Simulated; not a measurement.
Consider La$_{2}$SnS$_{5}$.

```
CELL_PARAMETERS angstrom
7.98390 0.00000 0.00000
0.00000 11.33406 0.00000
0.00000 0.00000 4.01898
ATOMIC_POSITIONS crystal
La 0.57506 0.16886 0.50000
La 0.42494 0.83114 0.50000
La 0.07506 0.33114 0.50000
La 0.92494 0.66886 0.50000
Sn 0.50000 0.50000 0.00000
Sn 0.00000 0.00000 0.00000
S 0.68724 0.43069 0.50000
S 0.31276 0.56931 0.50000
S 0.18724 0.06931 0.50000
S 0.81276 0.93069 0.50000
S 0.85766 0.20156 0.00000
S 0.14234 0.79844 0.00000
S 0.50000 0.00000 0.00000
S 0.00000 0.50000 0.00000
S 0.64234 0.70156 0.00000
S 0.35766 0.29844 0.00000
```

Space group Pbam; a cell that goes back to a database of computed crystals (as listed there, or changed since), not necessarily the ambient phase.

The calculation used an electronic-structure code, DFT, r2SCAN, plane-wave PAW, default files, scalar-relativistic.

**What can the converged valence pseudo-density and electron localisation function tell about the bonding?**

Sn–S (2.55 Å): ρ is about 0.46 e/Å³ halfway; the ELF peaks at about 0.85 in the valence shell of S, 0.8 Å from its nucleus, and is about 0.55 at the midpoint.
La–S (2.84 Å): the density is about 0.3 e/Å³ at the midpoint; the ELF peaks at about 0.85 in the valence shell of S, 0.8 Å from its nucleus, and drops to about 0.25 between the two atoms: an ionic contact with no shared pair.
Sn–S (2.62 Å): ρ at the midpoint is about 0.41 e/Å³; the ELF peaks at about 0.90 in the valence shell of S, 0.9 Å from its nucleus, and is about 0.55 at the midpoint.

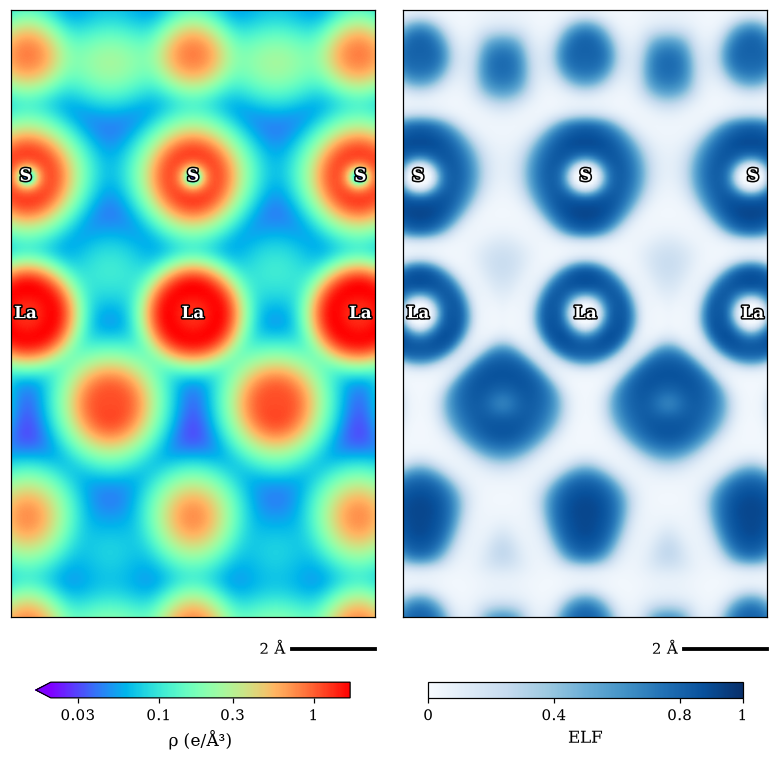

Computed valence pseudo-density and electron localisation function on the (11̄0) plane of the conventional cell, in this order. Atoms just off the plane (S, 0.6 Å away) can leave unmarked features too.

Core electrons are frozen (PAW), and the valence fields are smoothed inside the atomic spheres.

The run behind this (16 atoms in its input) took 1.7 min of wall time on one thread of Intel Xeon 6975P-C (Granite Rapids). The command was `dft run input.yaml --threads 1 --pin off --max-ram 2560MiB --backend cpu --events-out ev --progress --plain --runs-dir out`. The host was shared, and the program was a development build.
